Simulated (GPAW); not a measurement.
HgSe

```
Hg Se
1.0
     6.07800    0.00000    0.00000
     0.00000    0.00000   -6.07800
     0.00000    6.07800    0.00000
Hg Se
4 4
Direct
  0.50000 0.50000 0.00000
  0.00000 0.50000 0.50000
  0.00000 0.00000 0.00000
  0.50000 0.00000 0.50000
  0.25000 0.75000 0.25000
  0.75000 0.75000 0.75000
  0.75000 0.25000 0.25000
  0.25000 0.25000 0.75000
```

Space group F-43m; computed pressure about 4 GPa in this cell.

These are results of Kohn-Sham DFT of a periodic cell, rSCAN, GPAW PAW data sets (gpaw-data 1.2.1) (GPAW 26.7.0), not measurements.

The density is the valence pseudo-density of a PAW calculation; it isn't the true density close to the nuclei.

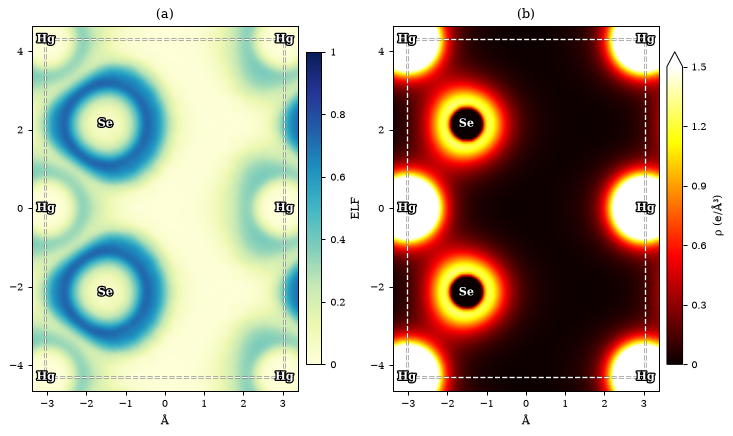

Figure 1. (a) ELF; (b) valence electron density on the (011) plane of the conventional cell.

Question: Describe what can be read from this map.

Answer:
- The section cuts through Hg and Se sites.
- Hg–Se (2.63 Å): ρ is about 0.43 e/Å³ halfway; the ELF is about 0.35 at the midpoint.
- Between the atoms the lowest density in this plane is 0.009 e/Å³.

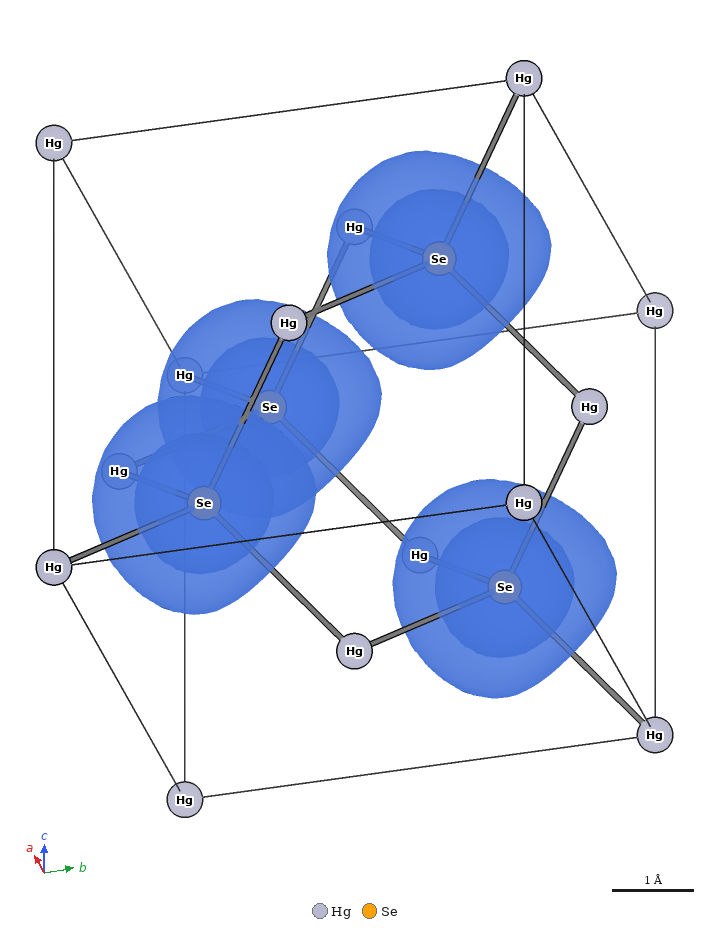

Figure 2. Isosurface of the ELF at 0.55 (blue), seen at an oblique angle. Only the valence region is drawn (cores and ρ < 0.01 e/Å³ removed). Sticks mark near contacts.

Question: What do the ELF domains correspond to?

Answer: The surface consists of four regions wrapped around Se (the valence shell of each), counted in one cell of 8 atoms. Any copies at cell faces, edges or corners count once.

The GPAW run behind this (2 atoms in its input) needed 31 s of wall time on one thread of Arm Neoverse V1. The host was shared with other jobs, which can slow a run.
